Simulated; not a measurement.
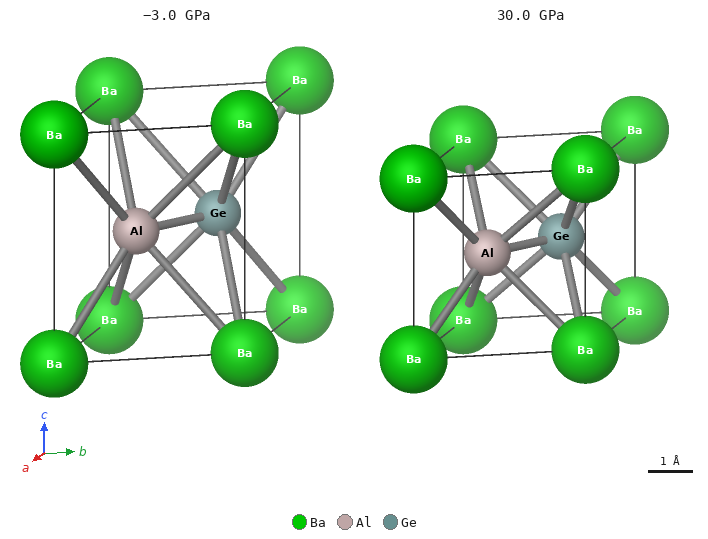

A crystal of BaAlGe (set up in P-6m2), relaxed (cell and atoms) at several target pressures. The picture shows the first and the last member. Style: ball-and-stick. Shown: the cell of the calculation, slightly off an axis.

Computed with an electronic-structure code: DFT PBE, scalar-relativistic, plane waves, PAW. Set-up: plane-wave cutoff 420 eV; k-point mesh 12 × 12 × 8 at −3.0 to 8.0, 12 × 12 × 10 at 15.0 and 30.0 GPa; occupations gaussian; smearing width 0.1 eV; no spin polarisation; cell and atoms relaxed; force threshold 0.008 eV/Å.

```json
{"pressure (GPa)": "−3.0", "volume (Å³/atom)": "31.314", "a (Å)": "4.487", "c (Å)": "5.389"}
{"pressure (GPa)": "0.0", "volume (Å³/atom)": "28.682", "a (Å)": "4.382", "c (Å)": "5.174"}
{"pressure (GPa)": "3.0", "volume (Å³/atom)": "26.984", "a (Å)": "4.314", "c (Å)": "5.023"}
{"pressure (GPa)": "8.0", "volume (Å³/atom)": "24.990", "a (Å)": "4.232", "c (Å)": "4.834"}
{"pressure (GPa)": "15.0", "volume (Å³/atom)": "?", "a (Å)": "?", "c (Å)": "?"}
{"pressure (GPa)": "30.0", "volume (Å³/atom)": "20.084", "a (Å)": "4.045", "c (Å)": "4.251"}
```

Question: One row is withheld. What does the calculation give there?

Answer: Murnaghan's form V = V₀(1 + B′P/B₀)^(−1/B′), with V₀ = 28.682 Å³ from the row at zero pressure, fits the other rows with B₀ = 41.6 GPa and B′ = 3.67 (largest miss 0.192 Å³). At 15.0 GPa it gives 28.682 × (1 + 3.67 × 15.0/41.6)^(−1/3.67) = 22.796 Å³ per atom. The calculation gives 23.027 Å³/atom (a = 4.152 Å, c = 4.626 Å). The estimate is 0.231 Å³/atom too low. From the first member to the last: Ba–Ge 3.738 → 3.158 Å, Al–Ba 3.738 → 3.158 Å, Al–Ge 2.590 → 2.336 Å.

The whole series:

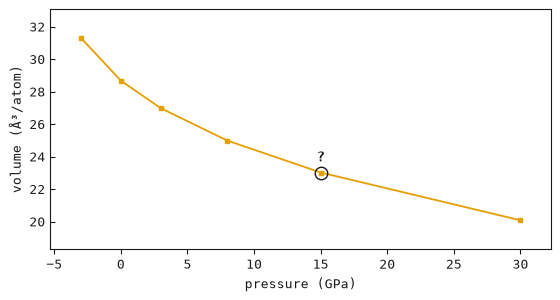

Run times: 6 of the runs behind this (inputs of 3 atoms) took 64 s to 1.9 min of wall time each (median 76 s), on one thread (processor not recorded). Among them: PBE cell relaxation, 67 s. The program was a development build.
